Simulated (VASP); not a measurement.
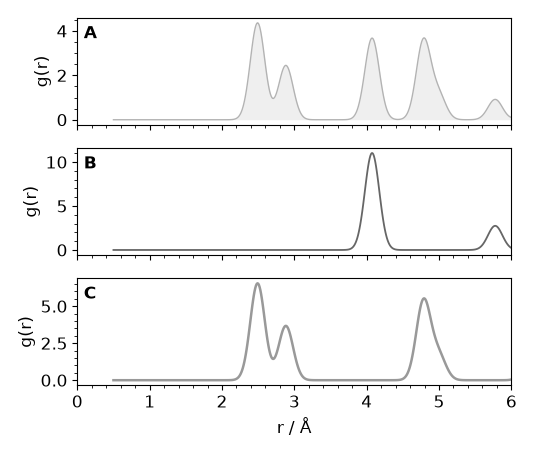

Calculated partial radial distribution functions of AlCu₃, each distance broadened by a Gaussian of σ = 0.10 Å. It is based on a cell listed in the Materials Project, as set up for an electronic-structure calculation.

```
Cu Al
1.0
     5.77602    0.00000    0.00000
     0.00000    5.77602    0.00000
     0.00000    0.00000    5.77602
Cu Al
12 4
Direct
  0.25000 0.25000 0.75000
  0.25000 0.75000 0.75000
  0.50000 0.00000 0.00000
  0.25000 0.75000 0.25000
  0.25000 0.25000 0.25000
  0.50000 0.50000 0.50000
  0.75000 0.25000 0.25000
  0.75000 0.75000 0.25000
  0.00000 0.00000 0.50000
  0.75000 0.75000 0.75000
  0.75000 0.25000 0.75000
  0.00000 0.50000 0.00000
  0.00000 0.00000 0.00000
  0.00000 0.50000 0.50000
  0.50000 0.00000 0.50000
  0.50000 0.50000 0.00000
```

Which pair of elements belongs to which panel?

panel A is Cu–Cu (first distance 2.50 Å); panel B is Al–Al (first distance 4.08 Å); panel C is Cu–Al (first distance 2.50 Å).

Tabulate the first and second shells, merging distances less than 0.12 Å apart and averaging over sites.

```
 pair  first shell (Å)  neighbours in it  second shell (Å)  neighbours in the second
Cu–Cu             2.50    5.33 Cu per Cu              2.89                         4
Al–Al             4.08      12 Al per Al              5.78                         6
Cu–Al             2.50    2.67 Al per Cu              2.89                         2
```

Cost: the PBE single point behind this (4 atoms in its input) needed 21 s of wall time on one MPI rank of Intel Xeon 6975P-C (Granite Rapids). Command: `mpirun -np 1 vasp_std > vasp.out`. The host was shared with other jobs, which can slow a run.
